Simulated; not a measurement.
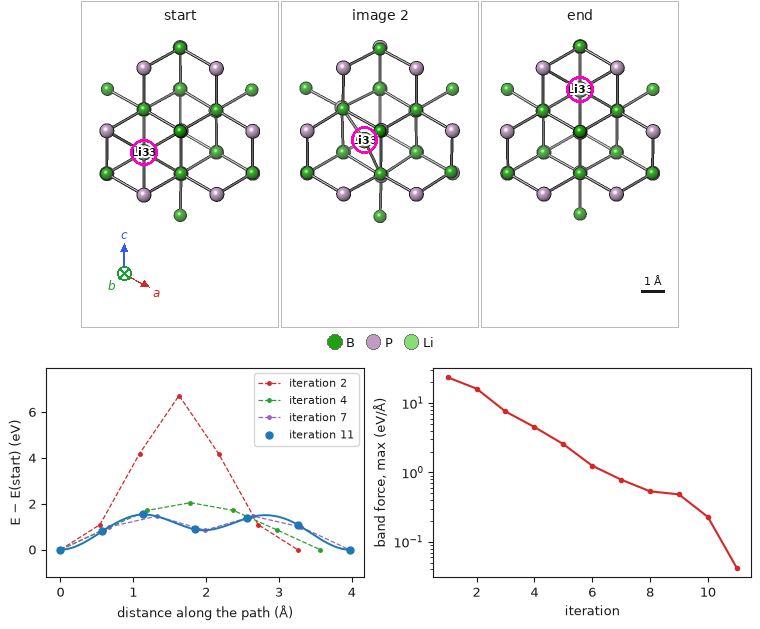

A nudged-elastic-band calculation for a defect cell of composition LiB16P16 (cell charge +1) (33 atoms in the cell). Images are numbered from 0 (start) to 6 (end). The plot follows the band through its iterations. A ball-and-stick model of the atoms within 4.6 Å of the middle of the path, seen along the b axis. The moving atom is ringed, with any periodic copies. Bonds to atoms that aren't drawn are left out.

Method: DFT PBE, scalar-relativistic, plane waves, PAW. Settings: plane-wave cutoff 420 eV; k-point mesh 2 × 2 × 2; Gaussian smearing 0.02 eV; 5 movable images; climbing image.

How did the profile develop, and is the result final?

The run is converged, with reservations. The band converged in 11 iterations. The largest component of the band force went from 24 to 0.042 eV/Å. The climbing image converged on the top of the path. Its curvatures weren't checked. The first iteration put the highest image at 11.06 eV. The two ends have the same energy, and the highest point, image 2, lies 1.54 eV above the start. The profile has 2 maxima (images 2, 4) with a dip at image 3 (+0.88 eV), so the process runs in steps.

Limits of the set-up: the periodic images lie only 7.9 Å apart, so the values are limited by the cell's size; the cell is charged, on a uniform background, and energies carry no finite-size correction.

A run of the PBE path search behind this (33 atoms in its input) took 2.3 min of wall time on 4 threads of Intel Xeon 6975P-C (Granite Rapids), with a peak memory of 1.9 GiB. The command was `dft run input.yaml --threads 4 --pin off --max-ram 8192MiB --backend cpu --events-out ev --progress --plain --runs-dir out`. The host was shared, and the program was a development build.
